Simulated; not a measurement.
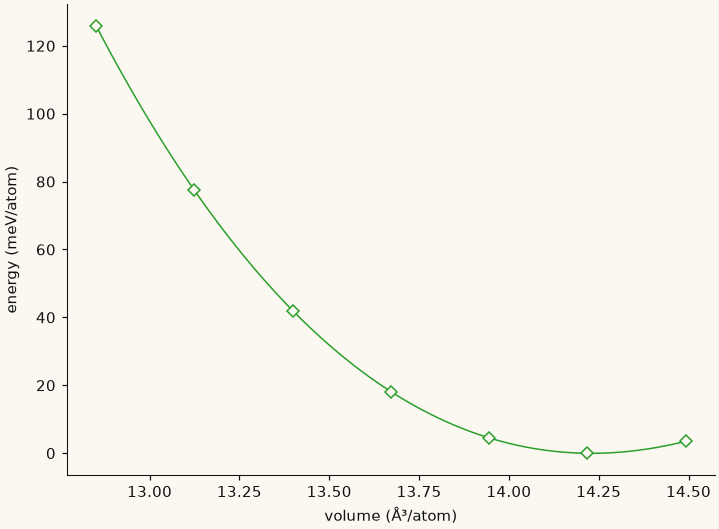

The picture above shows the energy against volume.

Method: plane-wave DFT, no spin polarisation; energies at scaled volumes of the given cell, shape and fractions fixed, counted from the fit's minimum, third-order Birch-Murnaghan fit. Level: revPBE.

Question: For which of these solids was it computed?
A. Rh, Fm-3m (No. 225)
B. BaTiO₃, P4mm (No. 99)
C. Mg, P6_3/mmc (No. 194)

Answer: A, Rh: energy from 0 meV/atom to 126 meV/atom, V0 14.23 Å³/atom, B0 245 GPa. The others give: Mg, energy from 0.04 meV/atom to 15.96 meV/atom, V0 23.61 Å³/atom, B0 33.9 GPa; BaTiO₃, energy from 0.17 meV/atom to 62.51 meV/atom, V0 13.3 Å³/atom, B0 151 GPa.

For BaTiO₃, limits of the calculation: the functional was run on potentials made for another functional; the atomic fractions, and in a volume scan the shape, are frozen while scaling, which makes layered, chain and framework solids too stiff.

For Mg, limits of the calculation: the functional was run on potentials made for another functional; the atomic fractions, and in a volume scan the shape, are frozen while scaling, which makes layered, chain and framework solids too stiff.

For Rh, limits of the calculation: the functional was run on potentials made for another functional.

Time and hardware: 3 timed runs behind this (revPBE equation of state) took 5.1 to 46 s of wall time each, on 1 to 2 threads of Arm Neoverse N1 or Arm Neoverse V2. The hosts were shared, so the times are rough. The program was a development build.
